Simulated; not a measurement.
Ru6H: geometry relaxation (part 1 of 2)

System: Ru6H (slab, 7 atoms in the cell).
Method: DFT PBE, scalar-relativistic, plane waves, PAW, PAW set soft_1, no spin polarisation.

The structure derives from an entry of the Crystallography Open Database. The input holds or restrains some coordinates. Figures and captions count atoms from 1; the log counts them from 0 in places.

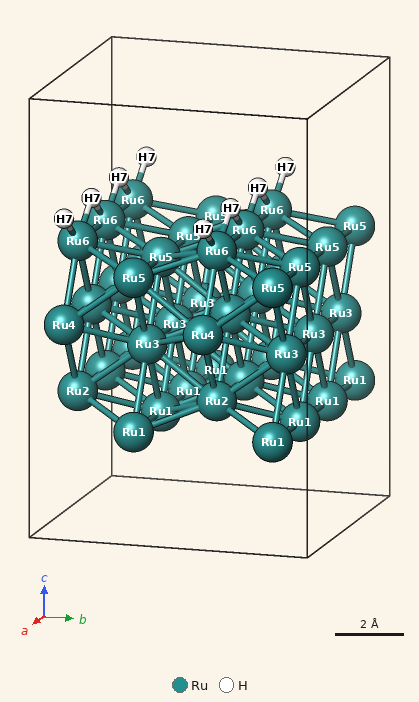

Fig. 1: The starting structure (ball-and-stick view of the 3 × 2 repeat of the cell, with the vacuum cut short, seen slightly off an axis; atoms are numbered from 1 in the order of the input).

## Input
```yaml
crystal:
  lattice:
    - [2.7197977462, 0.0, 0.0]
    - [0.0, 4.296659764, 0.0]
    - [0.0, 0.0, 20.8383397922]
  atoms:
    - { symbol: Ru, position: [0.0, 0.75, 0.1919538716] }
    - { symbol: Ru, position: [0.5, 0.25, 0.2296314404] }
    - { symbol: Ru, position: [0.5, 0.75, 0.3049865779] }
    - { symbol: Ru, position: [0.0, 0.25, 0.3407382308] }
    - { symbol: Ru, position: [0.0, 0.75, 0.416857509] }
    - { symbol: Ru, position: [0.5, 0.25, 0.4481326193] }
    - { symbol: H, position: [1.0, 0.25, 0.4954324548] }
basis:
  ecutwfc: 420
kpoints:
  mp_grid: { grid: [10, 6, 1] }
hamiltonian:
  xc: pbe
  pseudopotentials: { kind: paw, paw: { folder: soft_1 } }
scf:
  occupations: { method: gaussian, width: 0.1 }
output:
  forces: true
  eigenvalues: true
relax:
  adjacent_minimum: "off"
  f_tol: 0.025
  max_steps: 16
  constraints: [{ sites: [0, 1, 2, 3, 4, 5] }, { sites: [6], fix: xy }]
efield:
  axis: 3
  dipole_correction: true
  ramp_width: 0.04
```

Run on 4 threads of Intel Xeon (Granite Rapids), 32 GiB of memory available, shared host.

Command:
```bash
dft run input.yaml --threads 4 --pin off --max-ram 12288MiB --backend cpu --events-out ev --progress --plain --runs-dir out
```

## Output
```
Engine: dft, x86_64-unknown-linux-gnu
Pseudopotentials: kind: paw
Pseudopotential: Ru, paw, valence charge 16, recommended cutoff 420 eV (normal), [file]
Pseudopotential: H, paw, valence charge 1, recommended cutoff 420 eV (normal), [file]
Functional definition: PBE
  parameter kappa = 0.804
  parameter beta = 0.06672455060314922
  exchange = pbe_x(kappa = kappa, mu = beta*pi^2/3)
  correlation = pbe_c(beta = beta)
Crystal: 7 atoms, lattice volume = 243.518 Å³
Basis set: ecut = 420 eV, 4775 PW (Γ), exchange–correlation on 40×60×288 points (8 copies of the dense FFT grid, shifted against one another)
Bands: 59, of which v1, the nominal top of the filled ones, is band 49 counted from 1 (48 counted from 0)
Symmetry: 4 space group operations
Space group: Pmm2 (ITA 25), of the structure as read, at distance tolerance 6.2e-5 Å
k-points: 24 of 60
Non-local potential: Ru, projectors of the file, l = 0: 3, l = 1: 2, l = 2: 2, l = 3: 1
Non-local potential: H, projectors of the file, l = 0: 2, l = 1: 1
PAW form: soft (Blöchl's): semilocal exchange-correlation on the pseudo side does not see the compensation charge
PAW one-centre angular grid: Ru, 590 points (default); XC on 64 Gauss nodes
PAW one-centre angular grid: H, 110 points (default); XC on 64 Gauss nodes
Initial density: superposition of atomic densities (neutral atoms: chi_scale 0, normalization atom)
Initial wavefunctions: pseudopotential atomic-orbital guess
Functional: x = pbe(κ = 0.804, μ = 0.2195149727645171), c = pbe(β = 0.06672455060314922)
SCF iter   1: F=—  HF=-35288.415430 eV  |F-HF|=—  |Δ(HF+E_count)|=         —  Δρ=7.11e-2  dr2=2.17e1  ethr=3.10e-3  p=-0.000 e·Å  D=-7.24e-7 V/Å  ΔV_dip=0.00 eV  dr2_dipole=3.95e0  V_vac-E_F(+/−)=5.90/5.90 eV  ⟨swp⟩=9.2  Hψ=6298  notcnv=0
efield: sawtooth ramp at fractional position 0.8237 (placed from the atoms, in the widest stretch of the axis that holds none; the zero of the levels goes with the place), width 0.0400; the density the first Hamiltonian is built on has a dipole p = -0.000 e·Å; the dipole correction subtracts the counter field D = -7.24e-7 V/Å, which shifts the + side's vacuum level by +0.00 eV against the − side's; the planar-averaged density in the ramp window peaks in size at 2.5e-6 e/Å³
preconditioner: auto → LDOS  [metal: Δε(μ)=0.048 eV  Ē_g=5.099 eV  σ=0.100 eV  W_gap=0.27  n_scr=46 (ndim 8)  ℏωp=16.7 eV  f_vac=0.573  D(μ)=7.02/eV (n_scr^D=36)  β→1.0]
SCF iter   2: F=—  HF=-35288.702738 eV  |F-HF|=—  |Δ(HF+E_count)|=   2.87e-1  Δρ=7.01e-2  dr2=2.11e1  ethr=3.10e-3  p=-0.074 e·Å  D=-5.53e-2 V/Å  ΔV_dip=1.15 eV  dr2_dipole=2.43e0  V_vac-E_F(+/−)=5.57/4.42 eV  ⟨swp⟩=3.8  Hψ=3885  notcnv=0  defer=51
SCF iter   3: F=—  HF=-35284.371480 eV  |F-HF|=—  |Δ(HF+E_count)|=    4.33e0  Δρ=6.45e-3  dr2=2.56e-1  ethr=3.10e-3  p=-0.035 e·Å  D=-2.63e-2 V/Å  ΔV_dip=0.55 eV  dr2_dipole=7.39e-2  V_vac-E_F(+/−)=5.57/5.03 eV  ⟨swp⟩=3.1  Hψ=3637  notcnv=0  defer=50
SCF iter   4: F=—  HF=-35284.361002 eV  |F-HF|=—  |Δ(HF+E_count)|=   1.05e-2  Δρ=2.51e-3  dr2=2.03e-2  ethr=2.64e-4  p=-0.040 e·Å  D=-2.99e-2 V/Å  ΔV_dip=0.62 eV  dr2_dipole=5.91e-4  V_vac-E_F(+/−)=5.46/4.84 eV  ⟨swp⟩=2.0  Hψ=2334  notcnv=0  defer=52
SCF iter   5: F=—  HF=-35284.359207 eV  |F-HF|=—  |Δ(HF+E_count)|=   1.79e-3  Δρ=8.17e-4  dr2=4.36e-3  ethr=2.09e-5  p=-0.041 e·Å  D=-3.03e-2 V/Å  ΔV_dip=0.63 eV  dr2_dipole=3.22e-4  V_vac-E_F(+/−)=5.43/4.80 eV  ⟨swp⟩=2.7  Hψ=2502  notcnv=0  defer=52
SCF iter   6: F=—  HF=-35284.359173 eV  |F-HF|=—  |Δ(HF+E_count)|=   3.39e-5  Δρ=4.02e-4  dr2=3.68e-4  ethr=4.50e-6  p=-0.042 e·Å  D=-3.09e-2 V/Å  ΔV_dip=0.64 eV  dr2_dipole=1.93e-5  V_vac-E_F(+/−)=5.43/4.78 eV  ⟨swp⟩=2.1  Hψ=2002  notcnv=0  defer=52
SCF iter   7: F=—  HF=-35284.359459 eV  |F-HF|=—  |Δ(HF+E_count)|=   2.86e-4  Δρ=1.08e-4  dr2=5.78e-5  ethr=3.79e-7  p=-0.042 e·Å  D=-3.15e-2 V/Å  ΔV_dip=0.66 eV  dr2_dipole=1.88e-5  V_vac-E_F(+/−)=5.42/4.76 eV  ⟨swp⟩=2.1  Hψ=2058  notcnv=0  defer=52
SCF iter   8: F=-35284.359466 eV  HF=-35284.359473 eV  |F-HF|=6.32e-6  |Δ(HF+E_count)|=   1.33e-5  Δρ=3.33e-5  dr2=9.19e-6  ethr=1.61e-8  p=-0.043 e·Å  D=-3.18e-2 V/Å  ΔV_dip=0.66 eV  dr2_dipole=2.83e-6  V_vac-E_F(+/−)=5.41/4.75 eV  ⟨swp⟩=14.5  Hψ=6932  notcnv=0
SCF 1 converged in 8 iterations: F = -35284.359466 eV  dr2 = 9.19e-6
  greatest PAW one-centre occupation: 1.000 electrons in one spin orbital (limit 2), on the Ru atom at site 5 (counted from 0), in its partial waves of l = 0
relax step   1: F+E_penalty+E_count = -35284.35946635 eV  Δ(F+E_penalty+E_count) = +0.000e0 eV  max|allowed force component| = 1.504e0 eV/Å  Δτ_max = 0.0000 Å  (8 SCF iters, dr2 threshold 1.56e-5 eV, accepted)
Initial density: handed on by an earlier stage of this run
Initial wavefunctions: those handed on with the density
iter 1 solved again at ethr=3.13e-4 eV; its pass at ethr=3.10e-3 eV (dr2=3.03e-1 eV) is discarded
SCF iter   1: F=—  HF=-35284.516916 eV  |F-HF|=—  |Δ(HF+E_count)|=         —  Δρ=6.30e-3  dr2=2.83e-1  ethr=3.13e-4  p=-0.043 e·Å  D=-3.18e-2 V/Å  ΔV_dip=0.66 eV  dr2_dipole=5.92e-2  V_vac-E_F(+/−)=5.40/4.74 eV  ⟨swp⟩=1.8  Hψ=4597  notcnv=0  defer=44
efield: sawtooth ramp at fractional position 0.8237 (handed on by an earlier solve), width 0.0400; the density the first Hamiltonian is built on has a dipole p = -0.043 e·Å; the dipole correction subtracts the counter field D = -3.18e-2 V/Å, which shifts the + side's vacuum level by +0.66 eV against the − side's; the planar-averaged density in the ramp window peaks in size at 3.4e-6 e/Å³
preconditioner: auto → LDOS  [metal: Δε(μ)=0.019 eV  Ē_g=4.647 eV  σ=0.100 eV  W_gap=0.11  n_scr=46 (ndim 8)  ℏωp=16.7 eV  f_vac=0.579  D(μ)=8.09/eV (n_scr^D=52)  β→1.0]
SCF iter   2: F=—  HF=-35284.507439 eV  |F-HF|=—  |Δ(HF+E_count)|=   9.48e-3  Δρ=2.47e-3  dr2=3.10e-2  ethr=2.92e-4  p=-0.048 e·Å  D=-3.59e-2 V/Å  ΔV_dip=0.75 eV  dr2_dipole=5.81e-3  V_vac-E_F(+/−)=5.49/4.74 eV  ⟨swp⟩=2.0  Hψ=1926  notcnv=0  defer=44
SCF iter   3: F=—  HF=-35284.507342 eV  |F-HF|=—  |Δ(HF+E_count)|=   9.67e-5  Δρ=1.16e-3  dr2=5.43e-3  ethr=3.20e-5  p=-0.048 e·Å  D=-3.54e-2 V/Å  ΔV_dip=0.74 eV  dr2_dipole=4.47e-4  V_vac-E_F(+/−)=5.47/4.74 eV  ⟨swp⟩=2.0  Hψ=2023  notcnv=0  defer=44
SCF iter   4: F=—  HF=-35284.506641 eV  |F-HF|=—  |Δ(HF+E_count)|=   7.01e-4  Δρ=2.57e-4  dr2=5.59e-4  ethr=5.60e-6  p=-0.048 e·Å  D=-3.57e-2 V/Å  ΔV_dip=0.74 eV  dr2_dipole=8.75e-5  V_vac-E_F(+/−)=5.48/4.73 eV  ⟨swp⟩=2.4  Hψ=2013  notcnv=0  defer=44
SCF iter   5: F=-35284.506620 eV  HF=-35284.506620 eV  |F-HF|=2.24e-8  |Δ(HF+E_count)|=   2.09e-5  Δρ=8.85e-5  dr2=2.77e-5  ethr=1.03e-7  p=-0.048 e·Å  D=-3.59e-2 V/Å  ΔV_dip=0.75 eV  dr2_dipole=2.49e-6  V_vac-E_F(+/−)=5.48/4.73 eV  ⟨swp⟩=12.0  Hψ=7328  notcnv=0
SCF 2 converged in 5 iterations: F = -35284.506620 eV  dr2 = 2.77e-5
relax step   2: F+E_penalty+E_count = -35284.50661962 eV  Δ(F+E_penalty+E_count) = -1.472e-1 eV  max|allowed force component| = 2.131e-1 eV/Å  Δτ_max = 0.1739 Å  (5 SCF iters, dr2 threshold 1.00e-4 eV, accepted)
SCF iter   1: F=—  HF=-35284.510396 eV  |F-HF|=—  |Δ(HF+E_count)|=         —  Δρ=1.19e-3  dr2=1.08e-2  ethr=1.20e-4  p=-0.048 e·Å  D=-3.59e-2 V/Å  ΔV_dip=0.75 eV  dr2_dipole=2.39e-3  V_vac-E_F(+/−)=5.48/4.73 eV  ⟨swp⟩=2.0  Hψ=2538  notcnv=0  defer=29
efield: sawtooth ramp at fractional position 0.8237 (handed on by an earlier solve), width 0.0400; the density the first Hamiltonian is built on has a dipole p = -0.048 e·Å; the dipole correction subtracts the counter field D = -3.59e-2 V/Å, which shifts the + side's vacuum level by +0.75 eV against the − side's; the planar-averaged density in the ramp window peaks in size at 4.5e-6 e/Å³
preconditioner: auto → LDOS  [metal: Δε(μ)=0.006 eV  Ē_g=4.636 eV  σ=0.100 eV  W_gap=0.03  n_scr=46 (ndim 8)  ℏωp=16.7 eV  f_vac=0.579  D(μ)=8.04/eV (n_scr^D=52)  β→1.0]
SCF iter   2: F=—  HF=-35284.509939 eV  |F-HF|=—  |Δ(HF+E_count)|=   4.58e-4  Δρ=3.88e-4  dr2=8.31e-4  ethr=1.11e-5  p=-0.049 e·Å  D=-3.67e-2 V/Å  ΔV_dip=0.76 eV  dr2_dipole=1.82e-4  V_vac-E_F(+/−)=5.50/4.73 eV  ⟨swp⟩=2.0  Hψ=1934  notcnv=0  defer=28
SCF iter   3: F=—  HF=-35284.509945 eV  |F-HF|=—  |Δ(HF+E_count)|=   6.31e-6  Δρ=2.23e-4  dr2=2.33e-4  ethr=8.57e-7  p=-0.049 e·Å  D=-3.68e-2 V/Å  ΔV_dip=0.77 eV  dr2_dipole=1.72e-5  V_vac-E_F(+/−)=5.50/4.73 eV  ⟨swp⟩=3.0  Hψ=2549  notcnv=0  defer=28
SCF iter   4: F=—  HF=-35284.509905 eV  |F-HF|=—  |Δ(HF+E_count)|=   4.00e-5  Δρ=6.08e-5  dr2=2.75e-5  ethr=2.40e-7  p=-0.049 e·Å  D=-3.67e-2 V/Å  ΔV_dip=0.77 eV  dr2_dipole=4.28e-6  V_vac-E_F(+/−)=5.50/4.73 eV  ⟨swp⟩=2.2  Hψ=2017  notcnv=0  defer=28
SCF iter   5: F=-35284.509909 eV  HF=-35284.509908 eV  |F-HF|=1.38e-6  |Δ(HF+E_count)|=   2.90e-6  Δρ=1.94e-5  dr2=1.03e-6  ethr=2.93e-9  p=-0.050 e·Å  D=-3.68e-2 V/Å  ΔV_dip=0.77 eV  dr2_dipole=5.28e-8  V_vac-E_F(+/−)=5.50/4.73 eV  ⟨swp⟩=11.0  Hψ=7287  notcnv=0
SCF 3 converged in 5 iterations: F = -35284.509909 eV  dr2 = 1.03e-6
relax step   3: F+E_penalty+E_count = -35284.50990911 eV  Δ(F+E_penalty+E_count) = -3.289e-3 eV  max|allowed force component| = 2.532e-2 eV/Å  Δτ_max = 0.0353 Å  (5 SCF iters, dr2 threshold 2.84e-6 eV, accepted)
SCF iter   1: F=—  HF=-35284.510015 eV  |F-HF|=—  |Δ(HF+E_count)|=         —  Δρ=1.21e-4  dr2=1.05e-4  ethr=1.36e-6  p=-0.050 e·Å  D=-3.68e-2 V/Å  ΔV_dip=0.77 eV  dr2_dipole=2.36e-5  V_vac-E_F(+/−)=5.50/4.73 eV  ⟨swp⟩=2.1  Hψ=2261  notcnv=0
efield: sawtooth ramp at fractional position 0.8237 (handed on by an earlier solve), width 0.0400; the density the first Hamiltonian is built on has a dipole p = -0.050 e·Å; the dipole correction subtracts the counter field D = -3.68e-2 V/Å, which shifts the + side's vacuum level by +0.77 eV against the − side's; the planar-averaged density in the ramp window peaks in size at 3.9e-6 e/Å³
preconditioner: auto → LDOS  [metal: Δε(μ)=0.005 eV  Ē_g=4.637 eV  σ=0.100 eV  W_gap=0.03  n_scr=46 (ndim 8)  ℏωp=16.7 eV  f_vac=0.579  D(μ)=8.02/eV (n_scr^D=52)  β→1.0]
SCF iter   2: F=—  HF=-35284.510009 eV  |F-HF|=—  |Δ(HF+E_count)|=   5.75e-6  Δρ=4.29e-5  dr2=1.48e-5  ethr=1.09e-7  p=-0.049 e·Å  D=-3.67e-2 V/Å  ΔV_dip=0.77 eV  dr2_dipole=3.03e-6  V_vac-E_F(+/−)=5.50/4.73 eV  ⟨swp⟩=2.0  Hψ=2053  notcnv=0
SCF iter   3: F=—  HF=-35284.509959 eV  |F-HF|=—  |Δ(HF+E_count)|=   5.03e-5  Δρ=1.80e-5  dr2=1.71e-6  ethr=1.53e-8  p=-0.049 e·Å  D=-3.68e-2 V/Å  ΔV_dip=0.77 eV  dr2_dipole=1.46e-7  V_vac-E_F(+/−)=5.50/4.73 eV  ⟨swp⟩=2.0  Hψ=1926  notcnv=0
SCF iter   4: F=-35284.509959 eV  HF=-35284.509959 eV  |F-HF|=9.60e-9  |Δ(HF+E_count)|=   1.51e-7  Δρ=3.66e-6  dr2=8.60e-8  ethr=1.03e-10  p=-0.049 e·Å  D=-3.68e-2 V/Å  ΔV_dip=0.77 eV  dr2_dipole=2.01e-8  V_vac-E_F(+/−)=5.50/4.73 eV  ⟨swp⟩=9.2  Hψ=7230  notcnv=0
SCF 4 converged in 4 iterations: F = -35284.509959 eV  dr2 = 8.60e-8
relax step   4: F+E_penalty+E_count = -35284.50995871 eV  Δ(F+E_penalty+E_count) = -4.960e-5 eV  max|allowed force component| = 3.223e-4 eV/Å  Δτ_max = 0.0039 Å  (4 SCF iters, accepted)
```

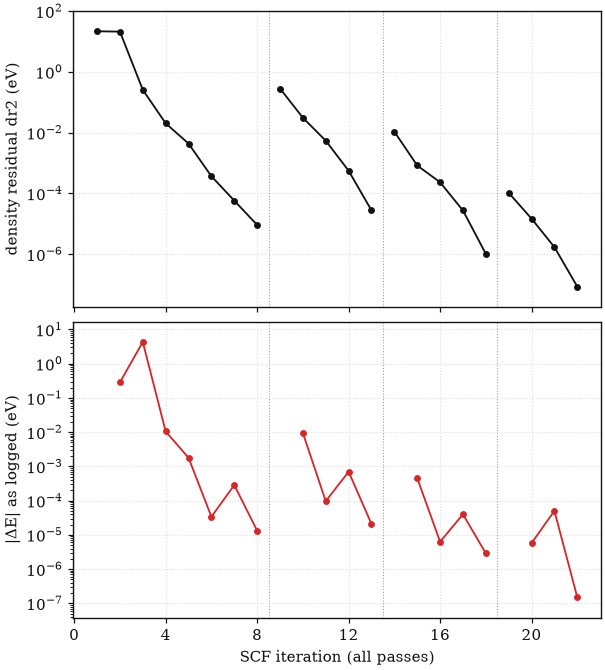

Fig. 2: Convergence of the self-consistent field: density residual dr2 and size of the energy change against the SCF iteration. The dotted lines part the SCF passes of the relaxation: geometry steps, rejected trials and re-solves on a re-selected basis. The passes take 8, 5, 5 and 4 iterations.

Timing: the PBE relaxation behind this (7 atoms in its input) took 13 s (wall time) on 4 threads of Intel Xeon 6975P-C (Granite Rapids). The machine was shared, and the program was a development build.
